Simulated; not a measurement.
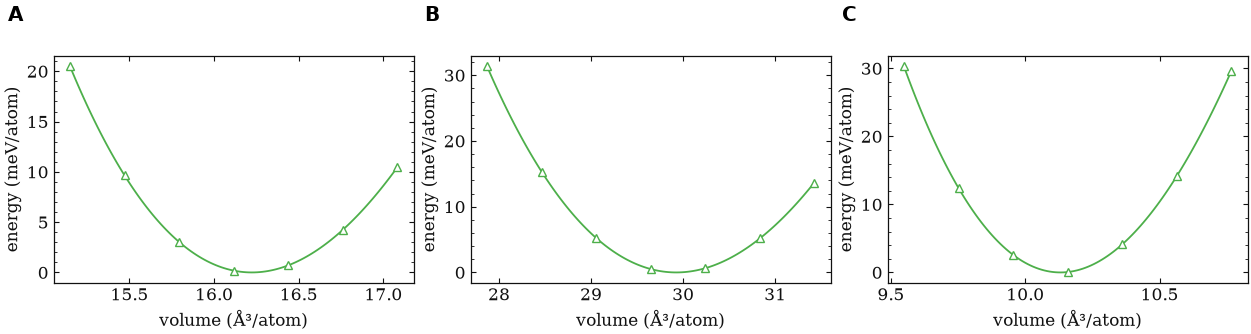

Each panel shows the energy against volume for one of these solids: Al, Im-3m (No. 229); TiC, Fm-3m (No. 225); YSb, Fm-3m (No. 225).

Method: all-electron LAPW DFT, no spin polarisation; energies at scaled volumes of the given cell, shape and fractions fixed, counted from the fit's minimum, third-order Birch-Murnaghan fit. Level: r2SCAN.

**Match the panels to the solids.**

A is Al (energy from 0.18 meV/atom to 20.51 meV/atom, V0 16.22 Å³/atom, B0 81.1 GPa); B is YSb (energy from 0.52 meV/atom to 31.39 meV/atom, V0 29.93 Å³/atom, B0 63.2 GPa); C is TiC (energy from 0.06 meV/atom to 30.33 meV/atom, V0 10.13 Å³/atom, B0 263 GPa).

Timing: 3 timed runs behind this (r2SCAN equation of state) took 17 to 88 s of wall time each, on one thread of AMD EPYC 7R43 (Zen 3) or Arm Neoverse V1. The hosts were shared with other jobs. The program was a development build.
